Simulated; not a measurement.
System: substitution (removed W, added Cu) in WS₂.

Starting cell:
```
CELL_PARAMETERS angstrom
3.18780 0.00000 0.00000
-1.59390 2.76070 0.00000
0.00000 0.00000 14.87130
ATOMIC_POSITIONS crystal
W 0.33333 0.66667 0.25000
W 0.66667 0.33333 0.75000
S 0.33333 0.66667 0.64440
S 0.66667 0.33333 0.14440
S 0.33333 0.66667 0.85560
S 0.66667 0.33333 0.35560
```

Calculation: charge states of a point defect in a periodic supercell, each relaxed, energies over the elements' standard states with the Fermi level at the host's valence band top, point-charge and potential alignment terms added, no band filling term, levels over that top; plane waves with PAW datasets; energies extrapolated to zero smearing. Level: PBE, allowed.

```json
{"setting": "host atoms in supercell", "value": "42"}
{"setting": "wave cutoff", "value": "420 eV"}
{"setting": "k mesh", "value": "2×2×2"}
{"setting": "occupations", "value": "Gaussian"}
{"setting": "smearing width", "value": "0.01 eV"}
{"setting": "k shift", "value": "(0, 0, 0) (mesh steps)"}
{"setting": "start displacement", "value": "0 Å"}
{"setting": "defect kind", "value": "substitution"}
{"setting": "removed element", "value": "W"}
{"setting": "added element", "value": "Cu"}
{"setting": "defect place", "value": "(0.3333, 0.6667, 0.25) (fraction of the host cell vector)"}
{"setting": "host gap", "value": "1.628 eV"}
{"setting": "static dielectric xx yy zz", "value": "(11.65, 11.65, 3.25)"}
```

Describe the result: the formation energy of each charge state against the Fermi level.

The stable charge changes at 0.32 eV (+1/0) and 0.79 eV (0/−1) above the valence band top. Of the charges run, the lowest is +1 at the valence band top, −1 at mid-gap and −1 at the conduction band bottom, 1.63 eV higher. With the Fermi level at mid-gap the formation energy is 5.6 eV against the elements' standard states.

| charge | formation energy with the Fermi level at the valence band top (eV) |
| --- | --- |
| +1 | 5.34 |
| 0 | 5.66 |
| −1 | 6.45 |

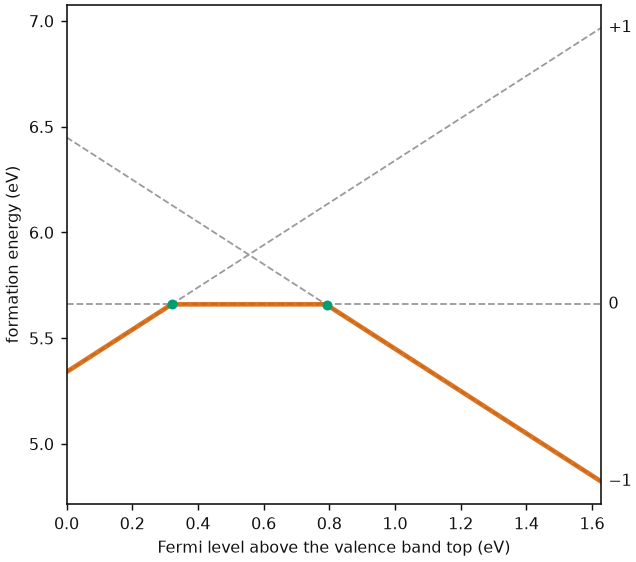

The thick line follows the lowest charge state; the axis spans the host's computed gap.

Limits of the calculation: charged cell in a neutralising background; coarse k mesh; fractional moment from partly filled bands; narrow smearing for a metal; potential alignment in doubt; small supercell; symmetry that the supercell leaves at the site kept.

Wall times with 42 atoms in the input: PBE single point, 21 s; PBE relaxation (3 runs), 4 to 9.3 min each. They ran on 4 threads of Arm Neoverse V1. Launch command: `dft run input.yaml --threads 4 --pin off --max-ram 6144MiB --backend cpu --events-out ev --progress --plain --runs-dir out`. This isn't a like-for-like benchmark. The machines were shared, so the times are rough. The program was a development build.
